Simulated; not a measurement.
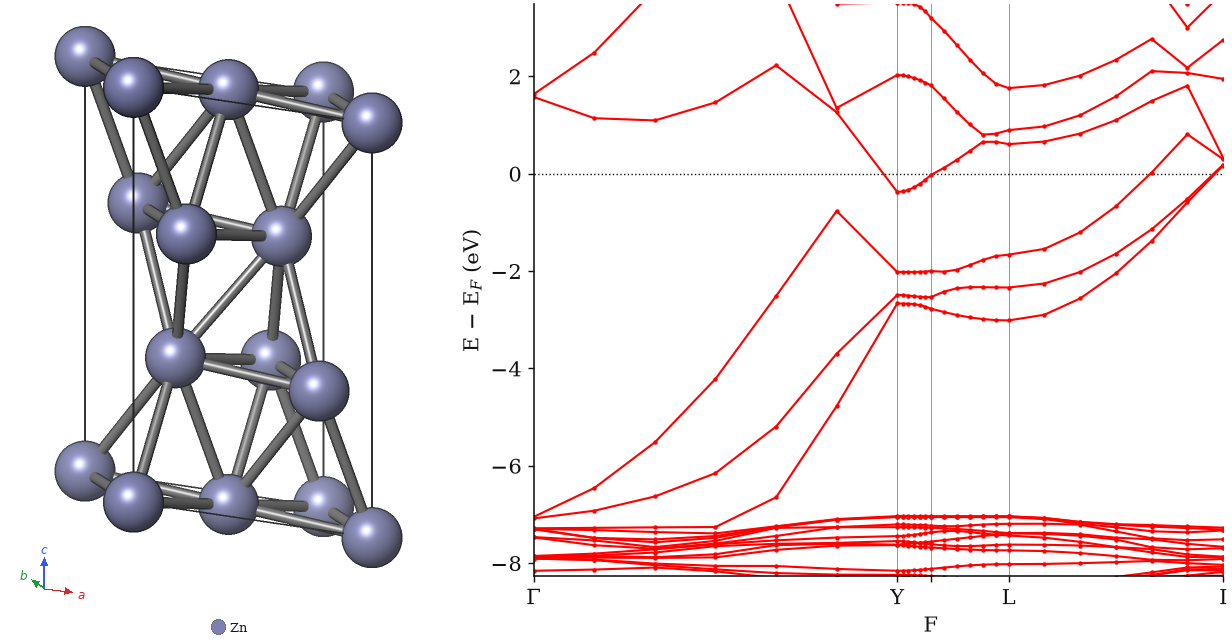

Band structure, beside the structure. Energies are counted from the Fermi level. The path has few k points, so lines between them are rough.

Calculation on Zn, space group C2/m, 3 atoms in the primitive cell; a = 2.62 Å, b = 2.62 Å, c = 7.47 Å, α = 100.63°, β = 100.63°, γ = 59.96°.

LDA, all-electron LAPW, no spin polarisation, no spin-orbit coupling, 12×12×4 k mesh, Fermi-Dirac smearing of 0.05 eV.

Is there a gap at the Fermi level?

A metal: bands cross the Fermi level along this path.

Which levels at I lie nearest to the Fermi level?

At I the nearest levels lie 7.28 eV below and 0.17 eV above the Fermi level.

The cell is at −5 GPa in this functional. This isn't the form of Zn at room conditions, which is hcp. Bands are joined in order of energy, so crossings between the computed points show as kinks or gaps. In reduced coordinates of the cell that was run, Y is (−0.5, −0.5, 0), F is (−0.51, −0.51, 0.156), L is (−0.5, −0.5, 0.5) and I is (−0.674, −0.326, 0.5).

Timing: the LDA band structure behind this (3 atoms in its input) needed 31 s on 2 threads of Arm Neoverse V2, with a peak memory of 0.62 GiB. The command was `dft run input.yaml --threads 2 --pin off --max-ram 8192MiB --backend cpu --events-out ev --progress --plain --runs-dir out`. The host was shared, and the program was a development build.
